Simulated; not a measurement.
# CdCl2: single points about a listed cell

Aim: see how energy, forces, stress and gap of CdCl2 answer to distortions that keep the symmetry. Nothing is relaxed unless a step says so.

Computed with an electronic-structure code (DFT PBEsol, scalar-relativistic, plane waves, PAW, unless a step's input says otherwise).

1 further run of the same task is left out (set aside as unsound or not needed).

## 1. The system as given

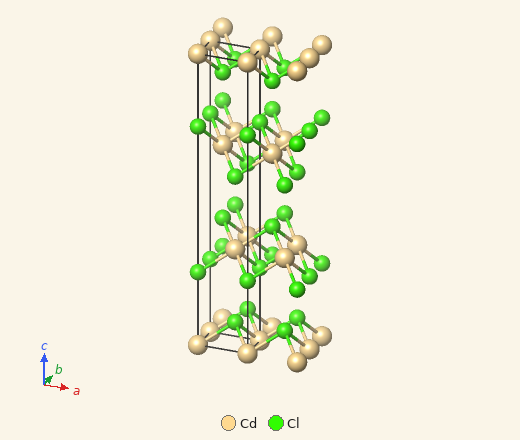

Start, viewed slightly off an axis; cadmium orange, chlorine green. 2×2×1 cells are drawn. Atoms on the faces are drawn again on the opposite ones. The cell drawn here is the conventional one.

Coordinates:

```cif
data_structure
_symmetry_space_group_name_H-M 'R-3m:H'
_symmetry_Int_Tables_number 166
_cell_length_a 3.8535
_cell_length_b 3.8535
_cell_length_c 17.4576
_cell_angle_alpha 90.000
_cell_angle_beta 90.000
_cell_angle_gamma 120.000
_cell_volume 224.50
loop_
_atom_site_label
_atom_site_type_symbol
_atom_site_symmetry_multiplicity
_atom_site_Wyckoff_symbol
_atom_site_fract_x
_atom_site_fract_y
_atom_site_fract_z
_atom_site_occupancy
Cd1 Cd 3 a 0.00000 0.00000 0.00000 1
Cl1 Cl 6 c 0.00000 0.00000 0.75000 1
```

The structure comes from the Crystallography Open Database.

## 2. A distortion that keeps the symmetry

Against the listed cell: strain xx, yy, zz, yz, xz, xy = +3.0, +3.0, +1.5, +0.0, +0.0, +0.0 %; atoms moved by 0.25 Å root mean square, at most 0.31 Å.

The input, input.yaml:

```yaml
crystal:
  lattice:
    - [1.9836819512, 1.1452793085, 5.903938778]
    - [-1.9836819512, 1.1452793085, 5.903938778]
    - [0.0, -2.290558617, 5.903938778]
  atoms:
    - { symbol: Cd, position: [0.0, 0.0, 0.0] }
    - { symbol: Cl, position: [0.7324611839, 0.7324611839, 0.7324611839] }
    - { symbol: Cl, position: [0.2675388161, 0.2675388161, 0.2675388161] }
basis:
  ecutwfc: 420
kpoints:
  mp_grid: { grid: [9, 9, 9] }
hamiltonian:
  xc: pbesol
scf:
  occupations: { method: gaussian, width: 0.02 }
output:
  forces: true
  stress: true
  eigenvalues: true
```

Command:

```
> dft run input.yaml --threads 1 --pin off --max-ram 1331MiB --backend cpu --events-out ev --progress --plain --runs-dir out
```

The program printed (excerpt; [...] marks lines left out):

```text
Warning: RAYON_NUM_THREADS=1 ignored (pool sized by the plan → 1); use --threads N
[...]
Pseudopotentials: kind: paw
Pseudopotential: Cd, paw, valence charge 20, recommended cutoff 420 eV (normal), Cd.paw
Pseudopotential: Cl, paw, valence charge 7, recommended cutoff 420 eV (normal), Cl.paw
Functional definition: PBEsol
[...]
Crystal: 3 atoms, lattice volume = 80.478 Å³
Basis set: ecut = 420 eV, 1603 PW (Γ), FFT grids on a1−a3, a2−a3, a3, exchange–correlation on 54×54×90 points (8 copies of the dense FFT grid, shifted against one another)
Bands: 21, of which v1, the nominal top of the filled ones, is band 17 counted from 1 (16 counted from 0)
Symmetry: 12 space group operations
Space group: R-3m (ITA 166), of the structure as read, at distance tolerance 4.3e-5 Å
k-points: 85 of 729
[...]
SCF iter   1: F=—  HF=-10308.709923 eV  |F-HF|=—  |Δ(HF+E_count)|=         —  Δρ=4.75e-3  dr2=1.94e-2  ethr=1.77e-3  ⟨swp⟩=6.4  Hψ=8573  notcnv=0
[...]
SCF iter   7: F=-10308.703985 eV  HF=-10308.703985 eV  |F-HF|=1.40e-8  |Δ(HF+E_count)|=   1.13e-7  Δρ=2.86e-6  dr2=1.05e-8  ethr=2.94e-10  ⟨swp⟩=5.1  Hψ=7353  notcnv=0
[...]
SCF converged after 7 iterations
Free energy (F): -10308.703985 eV
[...]
E sigma→0 (E₀):  -10308.703985 eV
Fermi energy:    4.834156 eV
[...]
--- Forces (eV/Å), atoms counted from 1 ---
  atom   1  Cd     0.00000000    -0.00000000    -0.00000000
  atom   2  Cl     0.00000000     0.00000000     1.11107832
  atom   3  Cl     0.00000000    -0.00000000    -1.11107832
[...]
--- Stress (GPa, compression-positive) ---
        2.973633       0.000000       0.000000
        0.000000       2.973633       0.000000
        0.000000       0.000000       4.998474
  P = ⅓ Tr σ = 3.6486 GPa (36.486 kbar)
--- Band table (eV; the first three rows and the last of 85) ---
  k-point 0: bands = ["-96.9837", "-58.1341", "-58.0863", "-58.0863", "-11.0187", "-9.9163", "-3.7488", "-3.7488", "-3.3236", "-3.0861", "-3.0861", "0.5512", "2.0649", "2.0649", "2.7463", "2.7463", "2.7985", "6.6156", "8.9383", "11.3649", "11.3649"]
[...]
```

It took 8 s on 1 thread of an Arm CPU, shared host; peak memory 0.39 GiB.

## 3. A change within the space group

The change: strain xx, yy, zz, yz, xz, xy = +0.7, +0.7, +2.2, +0.0, +0.0, +0.0 %; atoms moved by 0.10 Å root mean square, at most 0.12 Å.

The input, input.yaml:

```yaml
crystal:
  lattice:
    - [1.9401571685, 1.1201502635, 5.947059132]
    - [-1.9401571685, 1.1201502635, 5.947059132]
    - [0.0, -2.240300527, 5.947059132]
  atoms:
    - { symbol: Cd, position: [0.0, 0.0, 0.0] }
    - { symbol: Cl, position: [0.7570155264, 0.7570155264, 0.7570155264] }
    - { symbol: Cl, position: [0.2429844736, 0.2429844736, 0.2429844736] }
basis:
  ecutwfc: 420
kpoints:
  mp_grid: { grid: [9, 9, 9] }
hamiltonian:
  xc: pbesol
scf:
  occupations: { method: gaussian, width: 0.02 }
output:
  forces: true
  stress: true
  eigenvalues: true
  populations: true
```

Command:

```
> dft run input.yaml --threads 1 --pin off --max-ram 1331MiB --backend cpu --events-out ev --progress --plain --runs-dir out
```

The program printed (excerpt; [...] marks lines left out):

```text
Warning: RAYON_NUM_THREADS=1 ignored (pool sized by the plan → 1); use --threads N
[...]
[... 4 set-up lines as earlier in the session ...]
[...]
Crystal: 3 atoms, lattice volume = 77.547 Å³
Basis set: ecut = 420 eV, 1501 PW (Γ), FFT grids on a1−a3, a2−a3, a3, exchange–correlation on 54×54×90 points (8 copies of the dense FFT grid, shifted against one another)
Bands: 21, of which v1, the nominal top of the filled ones, is band 17 counted from 1 (16 counted from 0)
[... 2 set-up lines as earlier in the session ...]
k-points: 85 of 729
[...]
SCF converged after 7 iterations
Free energy (F): -10308.664029 eV
[...]
E sigma→0 (E₀):  -10308.664029 eV
Fermi energy:    4.816328 eV
[...]
--- Forces (eV/Å), atoms counted from 1 ---
  atom   1  Cd    -0.00000000     0.00000000     0.00000000
  atom   2  Cl    -0.00000000     0.00000000    -1.17779943
  atom   3  Cl     0.00000000    -0.00000000     1.17779943
[...]
--- Stress (GPa, compression-positive) ---
       -4.673311       0.000000      -0.000000
        0.000000      -4.673311       0.000000
       -0.000000       0.000000      -6.359519
  P = ⅓ Tr σ = -5.2354 GPa (-52.354 kbar)
--- Band table (eV; the first three rows and the last of 85) ---
  k-point 0: bands = ["-96.7840", "-57.8988", "-57.8988", "-57.8816", "-10.0147", "-9.3964", "-3.0504", "-3.0504", "-2.9694", "-2.7861", "-2.7861", "0.2597", "3.0305", "3.0305", "3.1871", "3.1871", "3.2080", "6.1806", "9.5490", "12.4355", "12.4355"]
[...]
--- Löwdin populations: 3 sites ---
  site symbol       q [e]
     0     Cd     18.7061
     1     Cl      7.5493
     2     Cl      7.5493
  spilling = 0.005745 (of n_electrons = 34.000000)
```

Run time: 9.9 s. Hardware: 1 thread of an Arm CPU, shared host; peak memory 0.38 GiB.

By site:

```
atom  Löwdin electrons
 Cd1             18.71
 Cl2              7.55
 Cl3              7.55
```

The Löwdin counts miss 0.20 of the 34 electrons, which the atomic orbitals do not span, so they are no charges.

## 4. A change within the space group

The change: strain xx, yy, zz, yz, xz, xy = +5.7, +5.7, -3.3, +0.0, +0.0, +0.0 %; atoms moved by 0.03 Å root mean square, at most 0.04 Å.

The input, input.yaml:

```yaml
crystal:
  lattice:
    - [2.0361467512, 1.1755698749, 5.6259550654]
    - [-2.0361467512, 1.1755698749, 5.6259550654]
    - [0.0, -2.3511397499, 5.6259550654]
  atoms:
    - { symbol: Cd, position: [0.0, 0.0, 0.0] }
    - { symbol: Cl, position: [0.7521046579, 0.7521046579, 0.7521046579] }
    - { symbol: Cl, position: [0.2478953421, 0.2478953421, 0.2478953421] }
basis:
  ecutwfc: 420
kpoints:
  mp_grid: { grid: [9, 9, 9] }
hamiltonian:
  xc: pbesol
scf:
  occupations: { method: gaussian, width: 0.02 }
output:
  forces: true
  stress: true
  eigenvalues: true
```

Command:

```
> dft run input.yaml --threads 1 --pin off --max-ram 1331MiB --backend cpu --events-out ev --progress --plain --runs-dir out
```

The program printed (excerpt; [...] marks lines left out):

```text
Warning: RAYON_NUM_THREADS=1 ignored (pool sized by the plan → 1); use --threads N
[...]
[... 4 set-up lines as earlier in the session ...]
[...]
Crystal: 3 atoms, lattice volume = 80.799 Å³
Basis set: ecut = 420 eV, 1555 PW (Γ), FFT grids on a1−a3, a2−a3, a3, exchange–correlation on 60×60×90 points (8 copies of the dense FFT grid, shifted against one another)
Bands: 21, of which v1, the nominal top of the filled ones, is band 17 counted from 1 (16 counted from 0)
[... 2 set-up lines as earlier in the session ...]
k-points: 85 of 729
[...]
SCF iter   1: F=—  HF=-10308.708562 eV  |F-HF|=—  |Δ(HF+E_count)|=         —  Δρ=4.96e-3  dr2=2.71e-2  ethr=1.77e-3  ⟨swp⟩=5.9  Hψ=8350  notcnv=0
[...]
SCF iter   7: F=-10308.700794 eV  HF=-10308.700794 eV  |F-HF|=6.97e-9  |Δ(HF+E_count)|=   8.36e-8  Δρ=2.98e-6  dr2=1.39e-8  ethr=2.94e-10  ⟨swp⟩=5.0  Hψ=6924  notcnv=0
[...]
SCF converged after 7 iterations
Free energy (F): -10308.700794 eV
[...]
E sigma→0 (E₀):  -10308.700794 eV
Fermi energy:    4.365694 eV
[...]
--- Forces (eV/Å), atoms counted from 1 ---
  atom   1  Cd     0.00000000     0.00000000    -0.00000000
  atom   2  Cl    -0.00000000     0.00000000    -0.75642068
  atom   3  Cl     0.00000000    -0.00000000     0.75642068
[...]
--- Stress (GPa, compression-positive) ---
       -6.087373       0.000000       0.000000
        0.000000      -6.087373      -0.000000
        0.000000      -0.000000      -3.463472
  P = ⅓ Tr σ = -5.2127 GPa (-52.127 kbar)
--- Band table (eV; the first three rows and the last of 85) ---
  k-point 0: bands = ["-97.1984", "-58.3212", "-58.3006", "-58.3006", "-10.3915", "-9.7121", "-3.4887", "-3.4887", "-3.3603", "-3.1988", "-3.1988", "0.2889", "2.4006", "2.4006", "2.5794", "2.5794", "3.0036", "5.6818", "8.7861", "11.3124", "11.3124"]
[...]
```

It took 7.8 s on 1 thread of an Arm CPU, shared host; peak memory 0.4 GiB.

## 5. Summary of results

```
step                                  case  energy (meV/atom)  pressure (GPa)  largest force (eV/Å)  gap on the mesh (eV)
   2  a distortion that keeps the symmetry               +0.0             3.6                  1.11                  3.56
   3       a change within the space group              +13.3            -5.2                  1.18                  2.73
   4       a change within the space group               +1.1            -5.2                  0.76                  2.63
```

Energies are counted from step 2, with the smearing taken to zero. 

What this shows: Among the distorted cells of the listed formula and level the largest force, 1.18 eV/Å, comes in step 3, shared by 2 atoms. Among the distorted cells of the listed formula and level the gap runs from 2.63 eV to 3.56 eV.

These are semilocal Kohn-Sham gaps, which aren't the measured quantity. Such gaps usually fall short of the measured ones.
